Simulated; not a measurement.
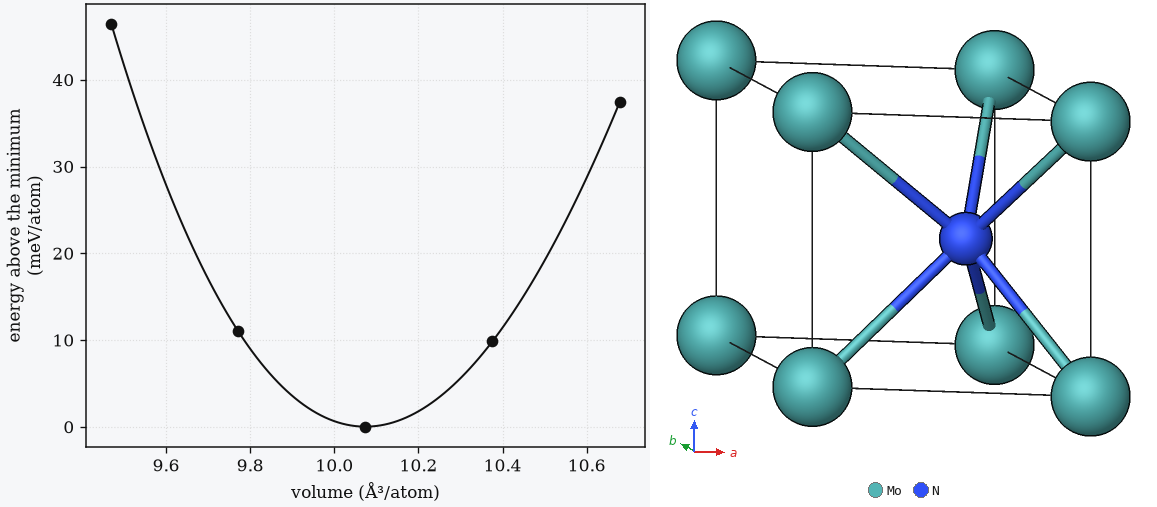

Plotted: energy above the minimum against volume for MoN, space group P-6m2 (No. 187). The conventional cell is drawn beside the plot.

Structure:
```
CELL_PARAMETERS angstrom
2.86258 0.00000 0.00000
-1.43129 2.47907 0.00000
0.00000 0.00000 2.83917
ATOMIC_POSITIONS crystal
Mo 0.00000 0.00000 0.00000
N 0.66667 0.33333 0.50000
```

Calculation: third-order Birch-Murnaghan fit to density functional energies at scaled volumes of the given relaxed cell, shape and atoms relaxed at each volume (as far as symmetry leaves them free); energies count from the fitted minimum; plane waves with PAW datasets, Γ-centred k mesh. Level: r2SCAN, no spin polarisation.

```json
{"setting": "wave cutoff", "value": "500 eV"}
{"setting": "k mesh", "value": "18×18×14"}
{"setting": "occupations", "value": "Gaussian"}
{"setting": "smearing width", "value": "0.1 eV"}
```

From this curve and the settings, what does the calculation give for the pressure at the same points?

The pressure falls from 26.01 GPa at volume 9.470 Å³/atom to −18.78 GPa at 10.679 Å³/atom, and changes sign near 10.07 Å³/atom.

```
volume (Å³/atom)  pressure (GPa)
           9.470           26.01
           9.772           11.95
          10.074            0.00
          10.376          -10.16
          10.679          -18.78
```

Keep in mind: no spin polarisation, a magnetic state may lie lower.

Wall-clock times with 2 atoms in the input, where recorded: r2SCAN fixed-volume relaxation (4 runs), 50 to 58 s each; r2SCAN cell relaxation, 85 s. They ran on one thread of Intel Xeon Platinum 8488C (Sapphire Rapids). Launch command: `dft run input.yaml --threads 1 --pin off --max-ram 2560MiB --backend cpu --events-out ev --progress --plain --runs-dir out`. Each time covers all that its run computed. The hosts were shared with other jobs. The program was a development build.
